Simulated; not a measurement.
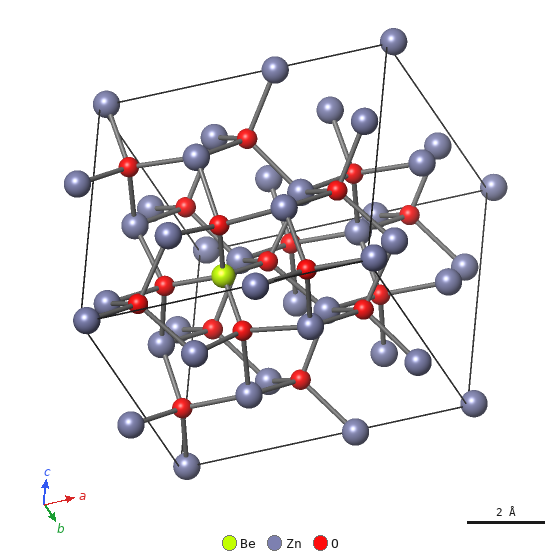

View from a general direction, drawn as a ball-and-stick model. One supercell is outlined, and atoms on its boundary appear in each equivalent place. The host is ZnO, in a cell of 36 sites, and the cell is neutral.

Question: Describe the defect.

Answer: Beryllium on a zinc site (a substitutional impurity). It is bonded to four O in a tetrahedral arrangement at about 1.7 Å.

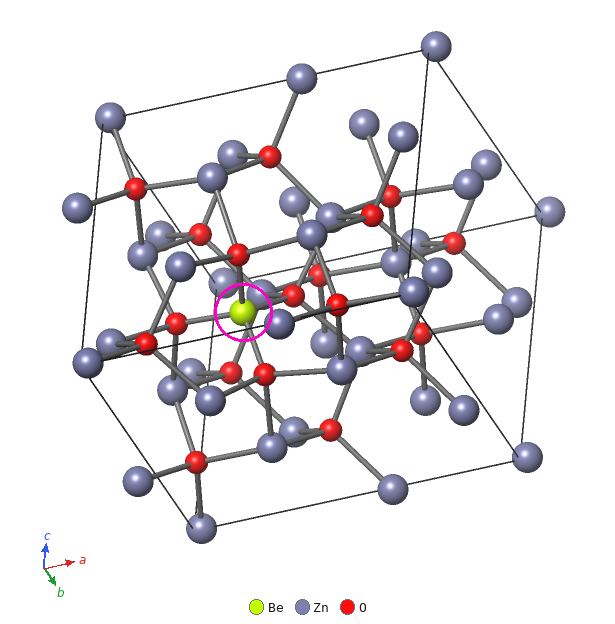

The same cell with a ring at the defect's site.

The atoms were relaxed in the host's cell with the program, DFT PBEsol, scalar-relativistic, plane waves, PAW.

Timing: the PBEsol relaxation behind this (36 atoms in its input) took 39 s (wall time) on 8 threads of Arm Neoverse V1, with a peak memory of 1.2 GiB. The machine was shared with other jobs. The program was a development build.
